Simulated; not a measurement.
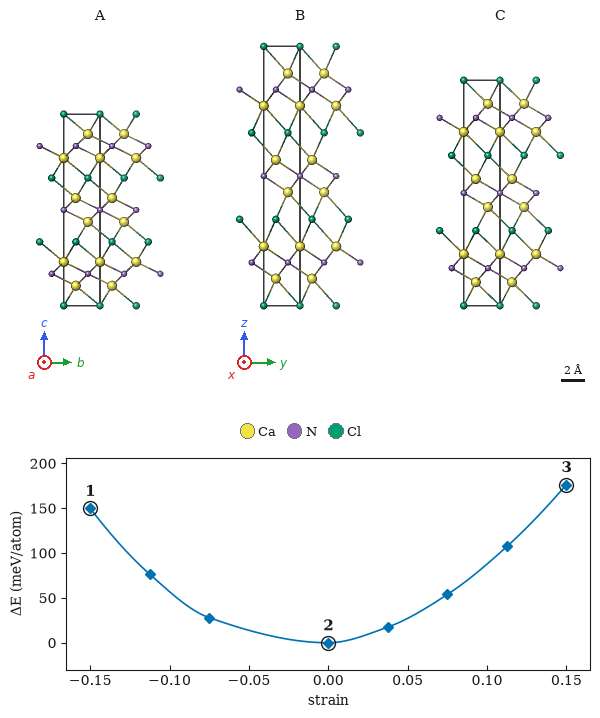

Energy scan for crystalline Ca₂NCl (R-3m), in which the cell is strained along z alone, with the atoms kept at their fractional coordinates. x, y and z are the Cartesian axes of the input. The frames are shuffled; the numbered points of the plot belong to them. Style: ball-and-stick. Shown: the conventional cell (3 times the calculation's cell), repeated 2 × 2 × 1 with one cell outlined, along the a axis. Lengths and directions refer to the drawn axes.

These are results of DFT PBEsol, scalar-relativistic, plane waves, PAW, not measurements. Settings: plane-wave cutoff 420 eV; k-point mesh 9 × 9 × 9; occupations gaussian; smearing width 0.05 eV; no spin polarisation. Energies (free energies at the smearing named) are counted from the cell as listed in its source, which wasn't relaxed.

Match the frames to the points.

Answer. Point 1 is frame A (the strain −0.15, 149.9 meV/atom); 2 is frame C (the strain 0.00, 0.0 meV/atom); 3 is frame B (the strain 0.15, 176.4 meV/atom). Of the computed points the lowest is at the strain 0.00, 0.0 meV/atom. The end points stand at 149.9 meV/atom (−0.15) and 176.4 meV/atom (0.15). The unrelaxed reference is under a pressure of −2.1 GPa, which tilts the curve. The distortion keeps the space group R-3m. At the strain −0.15 the cell of the drawing goes c 19.726 → 16.767 Å.

Run times: 8 of the runs behind this (PBEsol single point; inputs of 4 atoms) needed 4.9 to 6.6 s of wall time each (median 5.6 s), on one thread (processor not recorded). The program was a development build.
